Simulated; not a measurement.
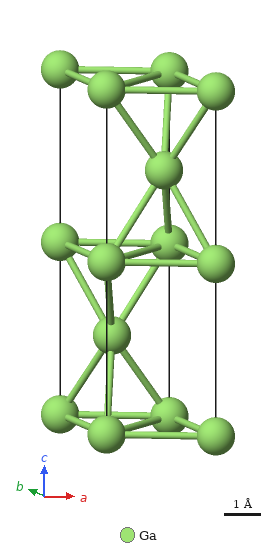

This is a symmetric starting cell of Ga (made from another compound by putting Ga in place of In). The picture is a ball-and-stick view of the cell of the calculation, seen slightly off an axis.

All numbers below come from DFT PBEsol, scalar-relativistic, plane waves, PAW. (plane-wave cutoff 420 eV; k-point mesh 15 × 15 × 4; occupations gaussian; smearing width 0.1 eV; no spin polarisation)

Now this is done to it. The cell is strained by +8.2 % along c and −0.8 % across it (volume +6.5 %), the atoms keeping their fractional coordinates. No relaxation follows. The starting cell wasn't computed here and needn't be at equilibrium, so the pressure needn't be due to the change alone.

**Predict the response.**

Among the bonded contacts that change: Ga–Ga 3.045 → 3.204 Å, Ga–Ga 3.080 → 3.055 Å. The space group stays P6_3/mmc (No. 194). The pressure is −7.3 GPa (not all of it need come from the change, since the unchanged cell can be under pressure at this level too). The principal stresses (compression positive) are −7.5 GPa along c and −7.2 GPa across it. All forces vanish by symmetry.

Drawn alike, the variant:

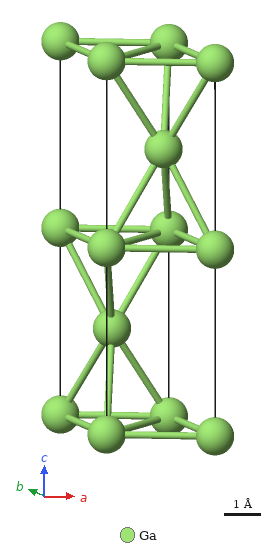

Cost: the PBEsol single point behind this (4 atoms in its input) took 30 s on one thread (processor not recorded). The command was `dft run input.yaml --threads 1 --pin off --max-ram 1331MiB --backend cpu --events-out ev --progress --plain --runs-dir out`. The program was a development build.
